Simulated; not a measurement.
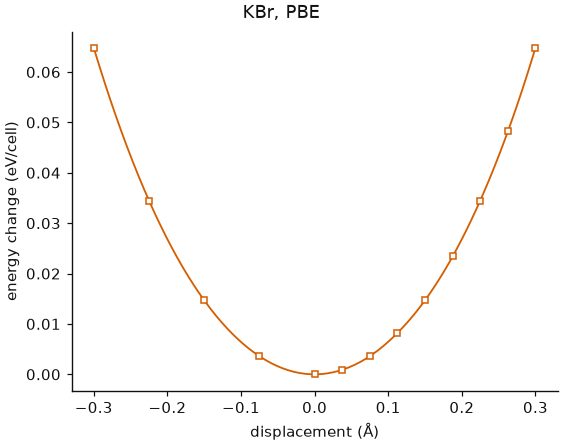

Plotted: energy change against displacement for KBr, space group Fm-3m (No. 225).

Structure:
```
CELL_PARAMETERS angstrom
0.00000 3.29250 3.29250
3.29250 0.00000 3.29250
3.29250 3.29250 0.00000
ATOMIC_POSITIONS crystal
K 0.00000 0.00000 0.00000
Br 0.50000 0.50000 0.50000
```

Calculation: all atoms of one element of a crystal moved along a line, all else fixed, by plane-wave density functional theory with PAW datasets, free energies less that of the undisturbed cell, pressure positive in compression; scalar-relativistic. Level: PBE, no spin polarisation.

wave cutoff 420 eV; k mesh 6×6×6; occupations Gaussian; smearing width 0.05 eV; k shift (0, 0, 0) (mesh steps); start as given; moved element K; direction (0, 0, −1) (Cartesian unit vector).

The points at displacement −0.225, −0.075, 0.15 and 0.3 follow from computed ones by symmetry.

From this curve and the settings, what does the calculation give for the force along the direction (sum over moved atoms), pressure and gap on the k mesh at the same points?

The force along the direction (sum over moved atoms) falls from 0.4866 eV/Å at displacement −0.3000 Å to −0.4866 eV/Å at 0.3000 Å, and changes sign near 0.000 Å. The pressure goes from 1.378 GPa at displacement −0.3000 Å to 1.378 GPa at 0.3000 Å, not monotonically, with a low of 0.834 GPa at 0.0000 Å. The gap on the k mesh stays open and runs from 4.479 eV at displacement −0.3000 Å to 4.479 eV at 0.3000 Å, with its least value, 4.454 eV, at 0.0000 Å.

| displacement (Å) | force along the direction (sum over moved atoms) (eV/Å) | pressure (GPa) | gap on the k mesh (eV) |
| --- | --- | --- | --- |
| −0.3000 | 0.4866 | 1.378 | 4.479 |
| −0.2250 | 0.3290 | 1.131 | 4.469 |
| −0.1500 | 0.2026 | 0.963 | 4.461 |
| −0.0750 | 0.0964 | 0.866 | 4.456 |
| 0.0000 | 0.0000 | 0.834 | 4.454 |
| 0.0375 | −0.0476 | 0.842 | 4.454 |
| 0.0750 | −0.0964 | 0.866 | 4.456 |
| 0.1125 | −0.1477 | 0.906 | 4.458 |
| 0.1500 | −0.2026 | 0.963 | 4.461 |
| 0.1875 | −0.2626 | 1.038 | 4.465 |
| 0.2250 | −0.3290 | 1.131 | 4.469 |
| 0.2625 | −0.4031 | 1.244 | 4.474 |
| 0.3000 | −0.4866 | 1.378 | 4.479 |

Keep in mind: reference crystal is not relaxed.

Cost: 9 of the runs behind this (PBE single point; inputs of 2 atoms) took 1.3 to 3.8 s of wall time each (median 2.7 s), on one thread of Arm Neoverse V1 or Arm Neoverse V2. Launch command: `dft run input.yaml --threads 1 --pin off --max-ram 2560MiB --backend cpu --events-out ev --progress --plain --runs-dir out`. The hosts were shared, so the times are rough. The program was a development build.
